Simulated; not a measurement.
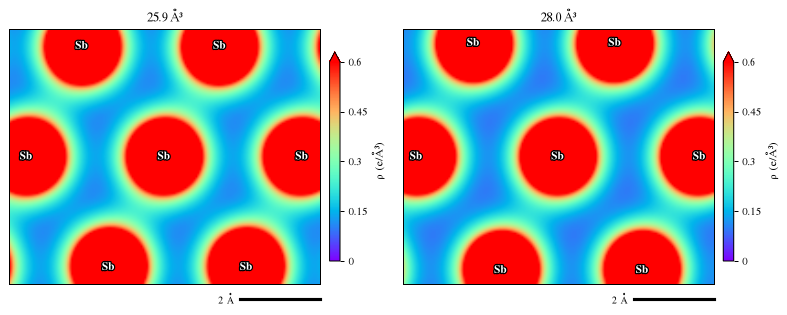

Sb. The valence pseudo-density of cells scaled evenly to different volumes (given per atom above each panel), on the (010) plane of each (indices in the axes of the cell below), at one length scale and on one colour scale.

A structure from a database of computed crystals, not necessarily the ambient phase.

Computed with an electronic-structure code, Kohn-Sham DFT of a periodic cell, PBEsol, built-in PAW.

The density is the valence pseudo-density of a PAW calculation; it isn't the true density close to the nuclei.

The largest cell:

```xyz
1
Lattice="-1.5973 1.5973 2.7476 1.5973 -1.5973 2.7476 1.5973 1.5973 -2.7476" Properties=species:S:1:pos:R:3 pbc="T T T"
Sb    0.0000    0.0000    0.0000
```

| volume (Å³/atom) | Sb–Sb contact in the plane (Å) | ρ at its midpoint (e/Å³) | pressure (GPa) | 
| --- | --- | --- | --- |
| 25.88 | 3.110 | 0.238 | 1.5 | 
| 26.96 | 3.153 | ? | ? | 
| 28.04 | 3.195 | 0.211 | −3.5 | 

What values belong in the row with question marks?

Answer. Over the known rows ln ρ falls by 1.42 per Å of Sb–Sb distance (the line through the two), which gives 0.224 e/Å³ at 3.153 Å; the calculation gives 0.224 e/Å³. For the pressure, a straight line in volume between the neighbouring rows gives −1.0 GPa; the calculation gives −1.3.

Wall time of the runs: PBEsol single point (2 runs), 4.4 to 6.4 s each; PBEsol band structure, 7.9 s. They ran on one thread of Intel Xeon at 2.3 GHz. Launch command: `dft run input.yaml --threads 1 --pin off --max-ram 3584MiB --backend cpu --events-out ev --progress --plain --runs-dir out`. This isn't a like-for-like benchmark. The hosts were shared, so the times are rough. The program was a development build.
